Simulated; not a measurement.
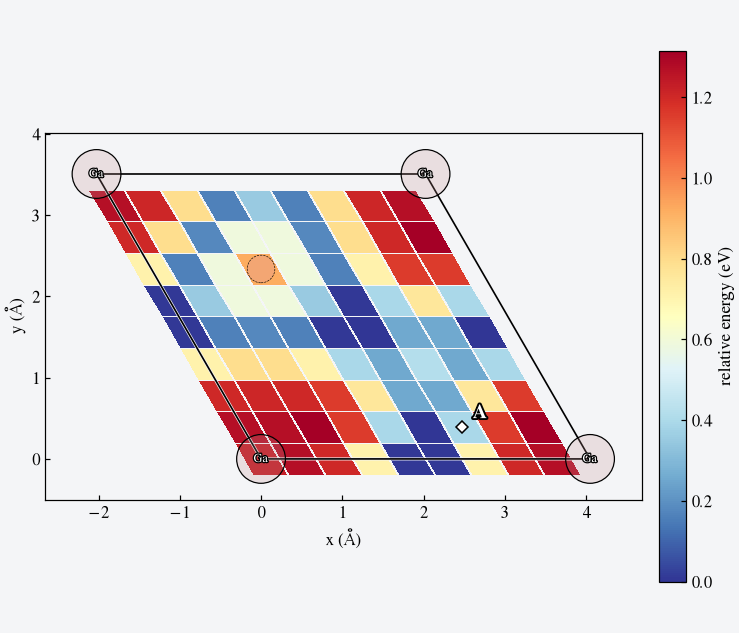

C on a GaAs(001) slab cut from the P6_3mc phase, its upper half relaxed before the scan (8 atoms of substrate and one adsorbate in a 1 × 1 cell). C is moved over the surface cell; relaxed at each place: the height of the adsorbate's atoms; substrate rigid; the origin of the map has the adsorbate above Ga8. Places are given modulo a cell vector. The map is drawn in real space over the plane of the surface. Grid: 9 × 9 points; 19 points were computed and 62 follow by symmetry. Energies: eV, counted from the lowest grid point. Energies and slopes of some neighbouring points disagree (a jump in structure or state, or too coarse a mesh). At some places the adsorbate sinks to or below the level of the top layer. The magnetic moment jumps between some neighbouring points. With one adsorbate in each 1 × 1 cell, its nearest image is 4.0 Å away, so neighbouring adsorbates interact. Method: DFT PBE, scalar-relativistic, plane waves, PAW. Settings: cutoff 420 eV, k-mesh 9×9×1, gaussian smearing 0.05 eV, spin-polarised.

In the figure: one coloured cell a grid point, labelled circles for the atoms of the top layer and small ones for the second layer, the outline of one cell of the plane, the point A.

**Which way does the force act at A, and how strong is it?**

A, at (6/9, 1/9) of the cell vectors, is not a stationary point. The computed force is 2.4 eV/Å in the plane, pointing left in the picture (components −2.4 and −0.2 eV/Å).

PAW datasets: the set soft_1.

Run time: the run behind this (9 atoms in its input) took 52 min of wall time on 4 threads of Intel Xeon 6975P-C (Granite Rapids). Launch command: `dft run input.yaml --threads 4 --pin off --max-ram 12288MiB --backend cpu --events-out ev --progress --plain --runs-dir out`. The host was shared, and the program was a development build.
